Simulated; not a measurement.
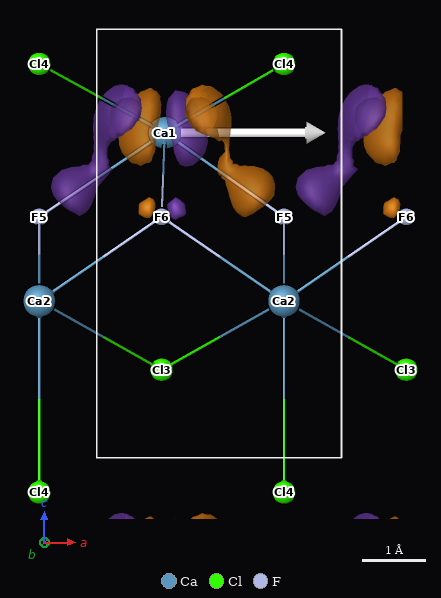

*CaClF. Ca1 was moved by 0.05 Å along [1 0 0] in the axes of the cell drawn (arrow, not to scale). Change of the density less the rigid motion of the neutral atom's own density: orange surfaces at +0.003 and purple ones at −0.003 e/Å³, in the cell of the calculation (origin moved) seen along the b axis.*

Space group P4/nmm; the calculation finds a residual pressure of about −2 GPa at this fixed cell.

Computed with DFT PBEsol, scalar-relativistic, plane waves, PAW.

Core electrons are frozen (PAW), so the fields are smoothed inside the atomic spheres.

```
CELL_PARAMETERS angstrom
3.89400 0.00000 0.00000
0.00000 3.89400 0.00000
0.00000 0.00000 6.81800
ATOMIC_POSITIONS crystal
Ca 0.51284 0.00000 0.19620
Ca 0.00000 0.50000 0.80380
Cl 0.50000 0.00000 0.64320
Cl 0.00000 0.50000 0.35680
F 0.00000 0.00000 0.00000
F 0.50000 0.50000 0.00000
```

> How do the electrons respond beyond following the atom?

About 0.02 e is rearranged in the cell. Outside the cores the largest gain, 0.006 e/Å³, lies 0.7 Å from a fluorine nucleus, and the largest loss lies there too, on other sides.

> How much does the computed force on the atom change?

The force on it changes by 0.15 eV/Å along the move, against it: a stiffness of about 3 eV/Å² for this sublattice shift.

Run times: 34 s (moved atom) and 24 s (base cell), on 2 threads of Arm Neoverse N1 (shared host).
